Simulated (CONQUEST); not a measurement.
**Ge: 7 runs along one coordinate**

System: Ge (8 atoms in the cell).
Method: Kohn-Sham DFT of a periodic cell, PBE, PseudoDojo NC PBE, no spin polarisation (CONQUEST 1.3).

The 7 runs differ only in the geometry, by an even scaling of the cell at fixed fractional positions. The structure derives from a Materials Project entry.

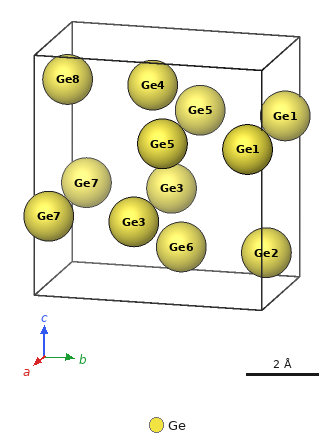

Figure 1. The structure of run 4 (spheres-only view of the cell of the calculation, seen slightly off an axis; atoms are numbered from 1 in the order of the input).

### Input of run 4
```
IO.Title Ge
IO.Coordinates coords.dat
IO.FractionalAtomicCoords T
IO.Iprint 2
IO.Iprint_init 1
General.NumberOfSpecies 1
General.PseudopotentialType hamann
AtomMove.TypeOfRun static
AtomMove.FullStress T
Grid.PointsAlongX 40
Grid.PointsAlongY 64
Grid.PointsAlongZ 72
DM.SolutionMethod diagon
Diag.MPMesh T
Diag.GammaCentred T
Diag.MPMeshX 7
Diag.MPMeshY 4
Diag.MPMeshZ 4
Diag.kT 0.00183747
minE.SCTolerance 1e-6
SC.MaxIters 100
IO.AtomChargeOutput T
%block ChemicalSpeciesLabel
1 72.610 Ge
%endblock
```

Command:
```bash
OMP_NUM_THREADS=1 Conquest
```

Lattice vectors (Å) and fractional positions of run 4:
```
   3.997586    0.000000    0.000000
   0.000000    6.599378    0.000000
   0.000000    0.000000    6.924022
Ge  0.000000  0.937099  0.666667
Ge  0.500000  0.937099  0.166667
Ge  0.000000  0.437099  0.333333
Ge  0.500000  0.437099  0.833333
Ge  0.000000  0.562901  0.666667
Ge  0.500000  0.562901  0.166667
Ge  0.000000  0.062901  0.333333
Ge  0.500000  0.062901  0.833333
```

Run 3 has the same physical settings and fractional positions; its lattice vectors (Å) are:
```
   3.970756    0.000000    0.000000
   0.000000    6.555085    0.000000
   0.000000    0.000000    6.877550
```

### Results, with one run withheld

```csv
run,volume per atom (Å³),"free energy per atom, from the lowest run given (meV)",pressure (GPa),gap on the mesh (eV)
1,21.463,62.04,8.83,0.00
2,21.920,39.80,6.80,0.00
3,22.377,?,?,?
4,22.833,11.40,3.48,0.11
5,23.290,3.69,1.96,0.20
6,23.747,0.00,0.68,0.15
7,24.203,0.25,−0.69,0.10
```

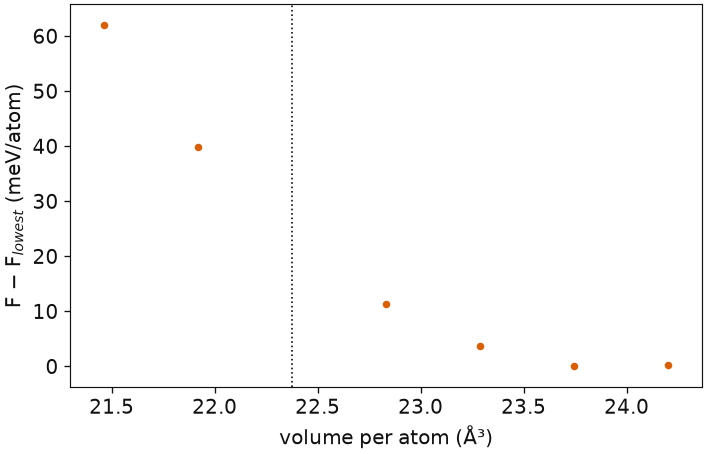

Figure 2. Free energy per atom of the runs given; the dotted line marks run 3.

Estimate the energy of run 3 from the others.

A cubic polynomial in V^(−2/3) (the Birch–Murnaghan form), fitted to the 6 runs given, misses them by at most 0.15 meV per atom. With x = V^(−2/3) − 0.12410 Å⁻², it reads F = 10.402 + 5616.6 x + 7.3848e+05 x² − 1.1607e+05 x³ (meV per atom). At run 3 it gives 23.16 meV per atom, and the run itself gives 23.26. The slope of the fit gives a pressure −dF/dV of 5.00 GPa there, and the run prints 4.91 GPa. The two needn't agree exactly: the fit is approximate, and the printed stress is taken on a finite basis. The fit has its minimum at 23.966 Å³ per atom, where V d²F/dV² gives 63.6 GPa. Cell shape and fractional positions are held, so this is the stiffness under even scaling; the relaxed bulk modulus wasn't computed. The gap on the mesh lies between 0.00 eV (run 1) and 0.20 eV (run 5); run 3 has 0.00 eV. These are gaps of this functional on this mesh, which can miss the band edges; they aren't the measured gap.

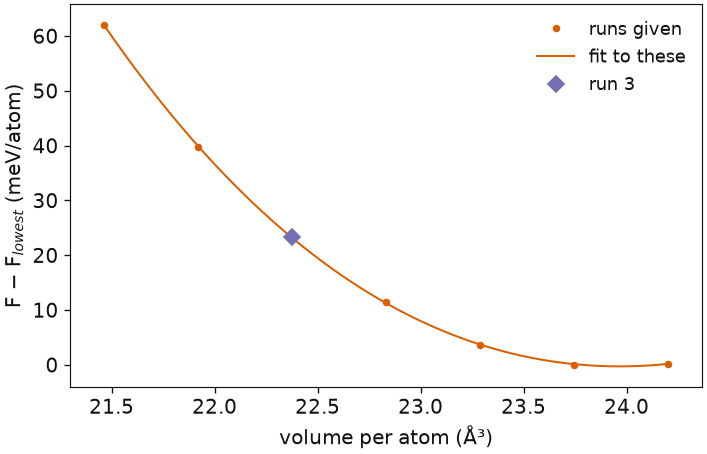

Figure 3. The fit and the withheld run.

### Some lines of the output (run 3)
```
[...]
      Using Fermi-Dirac smearing
          Free Energy (E-TS)               :      -714.467459727180540 Ha
          DFT Total Energy                 :      -714.446994369693130 Ha
          Free Energy (E-TS)               :      -714.453640230634733 Ha
          DFT Total Energy                 :      -714.450358524611147 Ha
          Free Energy (E-TS)               :      -714.451007654801288 Ha
          DFT Total Energy                 :      -714.450895916927834 Ha
          Free Energy (E-TS)               :      -714.450997758626954 Ha
          DFT Total Energy                 :      -714.450903273627546 Ha
          Free Energy (E-TS)               :      -714.450997088454983 Ha
          DFT Total Energy                 :      -714.450903156711774 Ha
      | Free Energy as E-TS      =      -714.450997088454983 Ha
      |* DFT total energy        =      -714.450903156711774 Ha
    force: Average pressure:      4.91199938 GPa
```

Notes: With a small basis of atomic orbitals these values can differ much from converged plane-wave results.

Time and hardware: 7 timed runs behind this (PBE equation of state) took 66 to 84 s of wall time each (median 71 s), on one thread of Intel Xeon Platinum 8488C (Sapphire Rapids). The hosts were shared, so the times are rough.
